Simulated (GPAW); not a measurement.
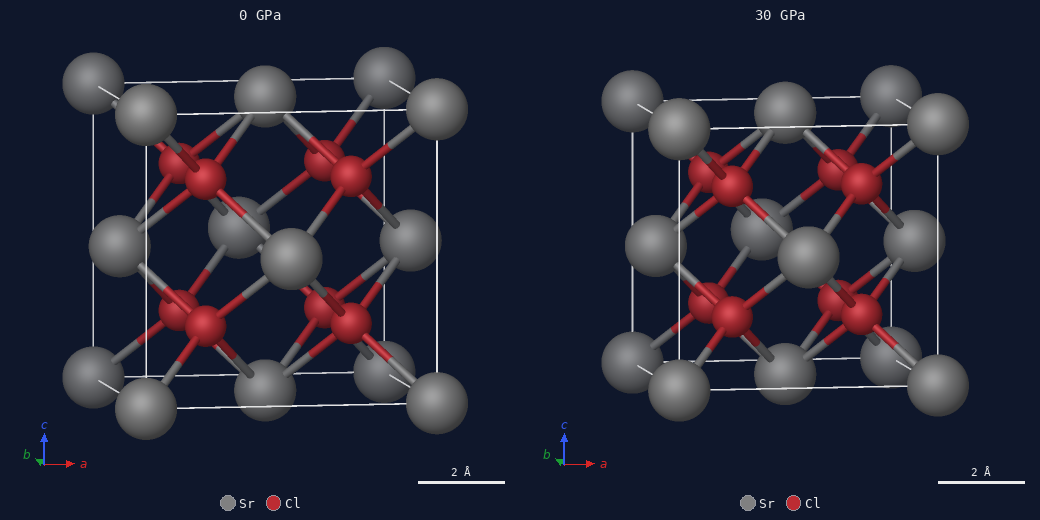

SrCl₂, fluorite (CaF₂ type), space group Fm-3m (No. 225), relaxed (cell and atoms) under a series of hydrostatic pressures; the conventional cell is drawn at the lowest and the highest, to one scale (sticks follow a distance rule). The start was a structure as deposited in the Crystallography Open Database.

Alike in all runs: GPAW 26.7.0; functional PBEsol; potentials PAW data sets generated in the run's folder for this functional; cutoff 600 eV; k mesh 7 × 7 × 7 on the run's cell of 3 atoms; occupations fermi-dirac, width 0.05 eV; no spin polarisation; no spin-orbit coupling.

| pressure (GPa) | volume (Å³/atom) | a (Å) |
| --- | --- | --- |
| 0.0 | 27.508 | 6.911 |
| 2.0 | 26.285 | 6.807 |
| 5.0 | ? | ? |
| 10.0 | 23.110 | 6.521 |
| 19.9 | 20.855 | 6.302 |
| 30.0 | 19.335 | 6.145 |

> What equation of state do the given rows imply, and what volume does it predict for the missing row?

The fit gives V0 = 27.52 Å³/atom, B0 = 39 GPa and B0′ = 4.4, which puts the volume at 5.0 GPa at 24.85 Å³/atom. The run gave volume 24.836 Å³/atom; a 6.680 Å.

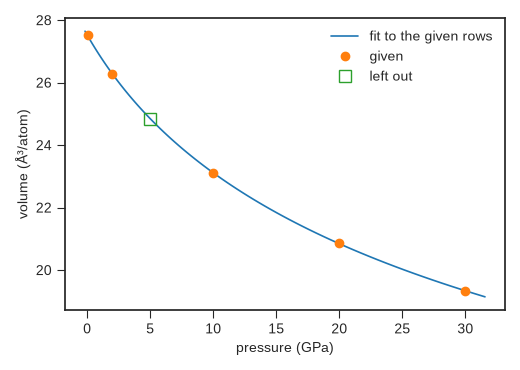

Volume against pressure, with the fit. The structure was kept in its own symmetry, so a change to another phase within this range wouldn't be seen. The gaps aren't listed, since this mesh can miss the band edges.

Caveat: later steps reuse the first step's grids.

Run times: 6 timed runs behind this (PBEsol cell relaxation; inputs of 3 atoms) took 44 to 82 s of wall time each (median 72 s), on one thread of Intel Xeon 6975P-C (Granite Rapids). The hosts were shared, so the times are rough.
